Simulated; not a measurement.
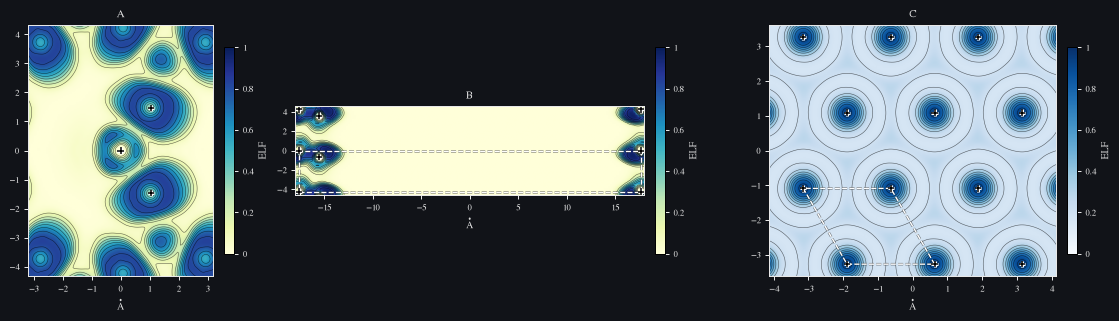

The ELF of 3 systems, each on a plane through atoms (crosses mark nuclei in the plane).

These are results of an electronic-structure code, DFT PBEsol, scalar-relativistic, plane waves, PAW, not measurements.

System 1: TiO$_{2}$, the (101) plane of the conventional cell. Space group P3₁21; computed without spin polarisation.

```yaml
crystal:
  lattice:
    - [5.70217, 0.00000, 0.00000]
    - [-2.85108, 4.93822, 0.00000]
    - [0.00000, 0.00000, 6.26058]
  atoms:
    - { symbol: Ti, position: [0.49502, 0.00000, 0.33333] }
    - { symbol: Ti, position: [0.00000, 0.49502, 0.66667] }
    - { symbol: Ti, position: [0.50498, 0.50498, 0.00000] }
    - { symbol: O, position: [0.42529, 0.22194, 0.17374] }
    - { symbol: O, position: [0.77806, 0.20335, 0.50707] }
    - { symbol: O, position: [0.79665, 0.57471, 0.84041] }
    - { symbol: O, position: [0.22194, 0.42529, 0.82626] }
    - { symbol: O, position: [0.20335, 0.77806, 0.49293] }
    - { symbol: O, position: [0.57471, 0.79665, 0.15959] }
```

System 2: Cu (interface cell), the (001) plane of the calculation cell. Computed without spin polarisation.

```
Cu
1.0
     2.51968    0.00000    0.00000
    -1.25984    2.18211    0.00000
     0.00000    0.00000   24.68845
Cu
12
Direct
  0.00000 0.00000 0.00000
  0.33333 0.66667 0.08338
  0.66667 0.33333 0.16668
  0.00000 0.00000 0.25000
  0.33333 0.66667 0.33332
  0.66667 0.33333 0.41662
  0.33333 0.66667 0.91662
  0.66667 0.33333 0.83332
  0.00000 0.00000 0.75000
  0.33333 0.66667 0.66668
  0.66667 0.33333 0.58338
  0.00000 0.00000 0.50000
```

System 3: P, the (100) plane of the conventional cell. Space group Pmna; a structure from a database of computed crystals, not necessarily the ambient phase; changed on purpose from its base cell (uniaxial strain along c, a, b and atoms relaxed: -4.5 %).

```
CELL_PARAMETERS angstrom
3.32300 0.00000 0.00000
0.00000 35.26951 0.00000
0.00000 0.00000 4.23725
ATOMIC_POSITIONS crystal
P 0.00000 0.96973 0.57573
P 0.00000 0.03027 0.42427
P 0.50000 0.03027 0.07573
P 0.50000 0.96973 0.92427
```

Which map belongs to which system?

Panel A is system 1, TiO$_{2}$: the plane holds Ti and O. Ti–O (1.81 Å): the ELF peaks at about 0.80 in the valence shell of O, 0.6 Å from its nucleus, and is about 0.25 at the midpoint (no localised pair shows between them). Panel B is system 3, P: the plane holds P. P–P (2.23 Å): the ELF peaks at about 0.90 between the atoms (a shared electron pair). Panel C is system 2, Cu: the plane holds Cu. Cu–Cu (2.52 Å): the ELF is about 0.20 at the midpoint (no localised pair shows between them).

Wall time of the runs: PBEsol single point (12 atoms), 92 s on 4 threads of Arm Neoverse V2; PBEsol cell relaxation (2 runs, 4 to 9 atoms), 72 s to 3.2 min each on 1 to 2 threads of Arm Neoverse V1. Launch command of the longest: `dft run input.yaml --threads 2 --pin off --max-ram 5120MiB --backend cpu --events-out ev --progress --plain --runs-dir out`. The times give a sense of scale, and aren't a controlled comparison. The hosts were shared with other jobs. The program was a development build.
